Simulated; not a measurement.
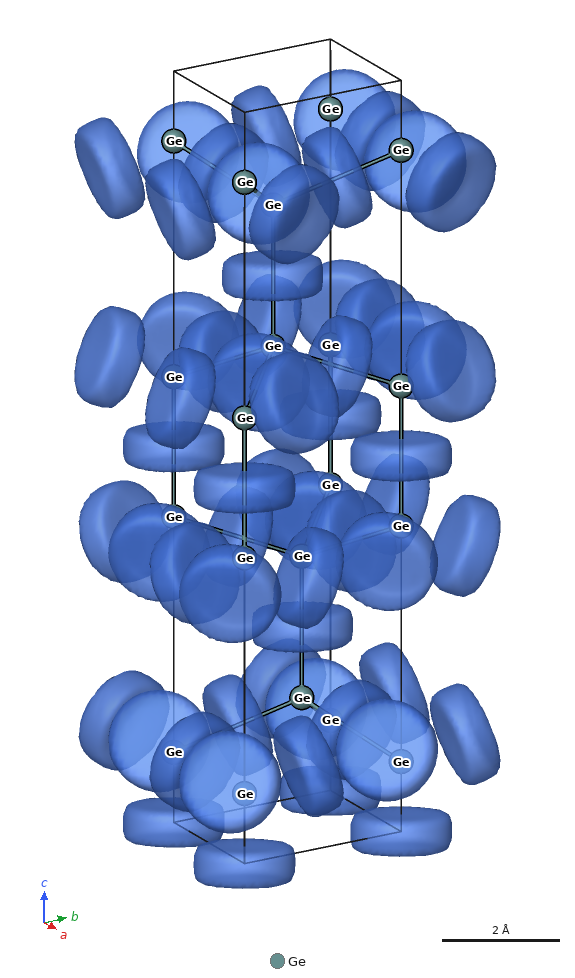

The picture shows: Ge. Isosurface of the ELF at 0.55 (blue), seen slightly off an axis. Only the valence region is drawn (cores and ρ < 0.01 e/Å³ removed). Sticks mark near contacts.

Space group P6₃/mmc; a cell that goes back to a database of computed crystals (as listed there, or changed since), not necessarily the ambient phase.

Method: DFT r2SCAN, scalar-relativistic, plane waves, PAW.

In a PAW calculation such maps are meaningful between the atoms, not at the nuclei.

Input file:

```
crystal:
  lattice:
    - [4.003455396, 0.0, 0.0]
    - [-2.001727698, 3.4670940759, 0.0]
    - [0.0, 0.0, 13.1526505055]
  atoms:
    - { symbol: Ge, position: [0.0, 0.0, 0.4068365158] }
    - { symbol: Ge, position: [0.0, 0.0, 0.5931634842] }
    - { symbol: Ge, position: [0.0, 0.0, 0.9068365158] }
    - { symbol: Ge, position: [0.0, 0.0, 0.0931634842] }
    - { symbol: Ge, position: [0.3333333333, 0.6666666667, 0.34411632] }
    - { symbol: Ge, position: [0.6666666667, 0.3333333333, 0.65588368] }
    - { symbol: Ge, position: [0.6666666667, 0.3333333333, 0.84411632] }
    - { symbol: Ge, position: [0.3333333333, 0.6666666667, 0.15588368] }
basis:
  ecutwfc: 500
kpoints:
  mp_grid: { grid: [12, 12, 4] }
hamiltonian:
  xc: r2scan
scf:
  occupations: { method: gaussian, width: 0.03 }
output:
  forces: true
  stress: true
  eigenvalues: true
  write_density: true
  write_potential: true
  elf: true
  volumetric_format: npy
```

Run with:

```sh
dft run input.yaml --threads 2 --pin off --max-ram 5120MiB --backend cpu --events-out ev --progress --plain --runs-dir out
```

Below, planes, directions and counts refer to the conventional cell (a = 4.00 Å, b = 4.00 Å, c = 13.15 Å, α = 90.00°, β = 90.00°, γ = 120.00°).

Q: Identify the bonds, lone pairs and shells in this picture.

A: At this value the surface marks out 16 regions between bonded Ge–Ge atoms (shared pairs), counted in one cell of 8 atoms. Any copies at cell faces, edges or corners count once.

Values along some short contacts:
Ge–Ge (2.45 Å): the ELF peaks at about 0.80 between the atoms; a shared electron pair.

Cost: the r2SCAN single point behind this (8 atoms in its input) took 44 s on 2 threads of Arm Neoverse V2, with a peak memory of 1.1 GiB. The host was shared, and the program was a development build.
